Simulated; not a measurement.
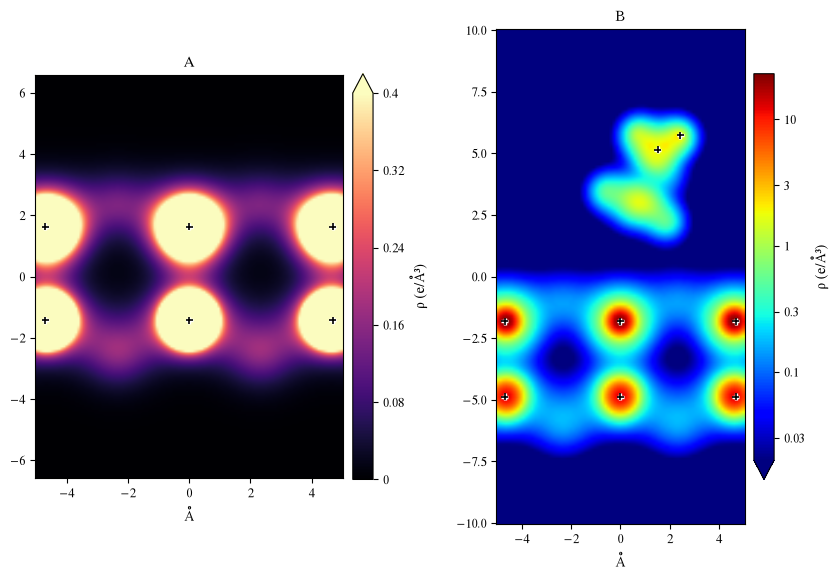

The valence pseudo-density of 2 systems, each on a plane through atoms (crosses mark nuclei in the plane).

Theory: DFT PBE, scalar-relativistic, plane waves, PAW.

System 1: InSb (slab), the (100) plane of the calculation cell, a cut from vacuum to vacuum. 

```xyz
16
Lattice="9.3831 0.0000 0.0000 -4.6915 8.1260 0.0000 0.0000 0.0000 26.5799" Properties=species:S:1:pos:R:3 pbc="T T T"
Sb    4.6915    0.0000    8.0000
Sb    2.3458    4.0630    8.0000
Sb    0.0000    0.0000    8.0000
Sb   -2.3458    4.0630    8.0000
In   -2.3457    6.7716    8.9577
In    0.0000    2.7086    8.9577
In    2.3458    6.7716    8.9577
In    4.6916    2.7086    8.9577
Sb    2.3396    6.7695   12.0197
Sb    4.6869    2.7032   12.0200
Sb   -2.3489    6.7711   12.0160
Sb   -0.0015    2.7096   12.0115
In   -0.0066    5.4157   12.7581
In    2.3408    1.3514   12.7658
In    4.6875    5.4143   12.7528
In    7.0376    1.3539   12.7512
```

System 2: In$_{8}$Sb$_{8}$H$_{8}$C$_{4}$O (slab), the (010) plane of the calculation cell, a cut from vacuum to vacuum. 

```xyz
29
Lattice="9.3831 0.0000 0.0000 -4.6915 8.1260 0.0000 0.0000 0.0000 26.7479" Properties=species:S:1:pos:R:3 pbc="T T T"
Sb    4.6915    0.0000    8.0000
Sb    2.3458    4.0630    8.0000
Sb    0.0000    0.0000    8.0000
Sb   -2.3458    4.0630    8.0000
In   -2.3457    6.7716    8.9576
In    0.0000    2.7086    8.9576
In    2.3458    6.7716    8.9576
In    4.6916    2.7086    8.9576
Sb    2.3420    6.7742   12.0186
Sb    4.6888    2.7133   12.0178
Sb   -2.3477    6.7840   12.0208
Sb    0.0028    2.7134   12.0170
In   -0.0057    5.4224   12.7617
In    2.3464    1.3635   12.7809
In    4.6911    5.4231   12.7563
In    7.0371    1.3593   12.7505
C     1.1646    1.4580   18.2108
C     0.3804    2.0374   17.0269
C     1.1364    3.3411   16.7557
O     1.7003    3.7618   18.0118
C     1.5134    2.7246   18.9918
H     0.5880    0.7365   18.8043
H     2.0804    0.9600   17.8593
H     0.3556    1.3759   16.1504
H    -0.6579    2.2474   17.3235
H     0.4882    4.1448   16.3724
H     1.9555    3.1877   16.0273
H     0.6918    3.0073   19.6771
H     2.4386    2.6392   19.5800
```

Match each panel to its system.

Panel A is system 1, InSb: the plane holds In and Sb. In–Sb (3.05 Å): ρ at the midpoint is about 0.23 e/Å³. Panel B is system 2, In$_{8}$Sb$_{8}$H$_{8}$C$_{4}$O: the plane holds In, Sb, C and H. C–H (1.10 Å): ρ is about 2 e/Å³ halfway.

Wall times: PBE single point (16 atoms), 44 s; PBE relaxation (29 atoms), 28 min. They ran on 4 threads of Arm Neoverse V1. Launch command: `dft run input.yaml --threads 4 --pin off --max-ram 10240MiB --backend cpu --events-out ev --progress --plain --runs-dir out`. This isn't a like-for-like benchmark. The hosts were shared with other jobs. The program was a development build.
